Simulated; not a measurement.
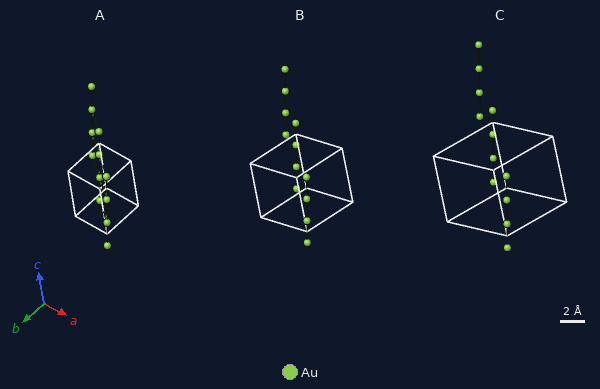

3 geometries from one relaxation of crystalline Au (set up in P4/mmm) (coarse preliminary run), in shuffled order. A ball-and-stick model of the cell of the calculation, repeated 1 × 1 × 2 with one cell outlined, seen from a free direction.

Case: 4 of 4 Na taken out, relaxed.

Computed with DFT PBE, scalar-relativistic, plane waves, PAW. Settings: plane-wave cutoff 420 eV; k-point mesh 4 × 4 × 4; occupations gaussian; smearing width 0.1 eV; no spin polarisation; cell and atoms relaxed; force threshold 0.0325 eV/Å; at most 70 steps.

Order the frames from highest to lowest energy.

C, B, A. They are steps 0, 7, 16, at +1476 meV per atom, +1126 meV per atom relative to the last. Over 14 accepted moves (16 points after the start) the energy falls by 1476 meV per atom. All forces vanish by symmetry, so only the cell relaxes. Pressure: −2.20 GPa at the start and −0.01 GPa at the end. The line search rejected the trial step at point 13 of the run, counted from 0. At 1 point the geometry stayed and the basis and grid were re-selected for the new cell (energy shift of 1.7 meV per atom at most each time). The atoms keep their places relative to the cell (all moves are under 0.005 Å). Cell: a = b = c 5.942 → 3.885 Å (−34.6 %), α 103.4° → 120.0°, β 103.4° → 120.0°, γ 122.6° → 90.0°. Volume −73.3 %. Near-neighbour distances that change, for instance: Au–Au 5.211 → 2.747 Å, Au–Au 2.855 → 2.747 Å. New near contacts form: Au–Au (5.21 → 2.75 Å). The space group (tolerance 0.01 Å) goes from P4/mmm (No. 123) to Pm-3m (No. 221). The run took 17 s on 2 threads of Arm Neoverse V2, on a shared host, peak memory 0.38 GiB.
